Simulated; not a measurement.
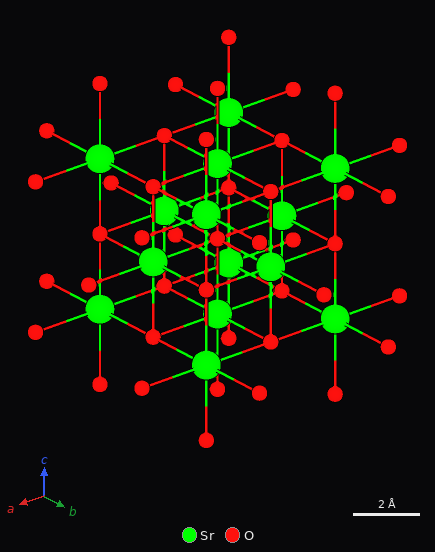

The starting point is a symmetric starting cell of SrO. The picture is a ball-and-stick view of the conventional cell (4 times the calculation's cell), seen from a free direction. Lengths and directions refer to the drawn axes.

Theory: DFT PBE, scalar-relativistic, plane waves, PAW. Settings: plane-wave cutoff 420 eV; k-point mesh 8 × 8 × 8; occupations gaussian; smearing width 0.02 eV; no spin polarisation.

The variant: All lengths are scaled by +0.4 % (volume +1.3 %), the atoms keeping their fractional coordinates. No relaxation follows. The starting cell wasn't computed here and needn't be at equilibrium, so the pressure needn't be due to the change alone.

What does the calculation give for the changed structure?

The pressure is 1.7 GPa (not all of it need come from the change, since the unchanged cell can be under pressure at this level too). All forces vanish by symmetry. Near-neighbour distances before and after: O–Sr 2.570 → 2.581 Å. The space group stays Fm-3m (No. 225).

Run time: the PBE single point behind this (2 atoms in its input) took 1.4 s of wall time on one thread (processor not recorded). The program was a development build.
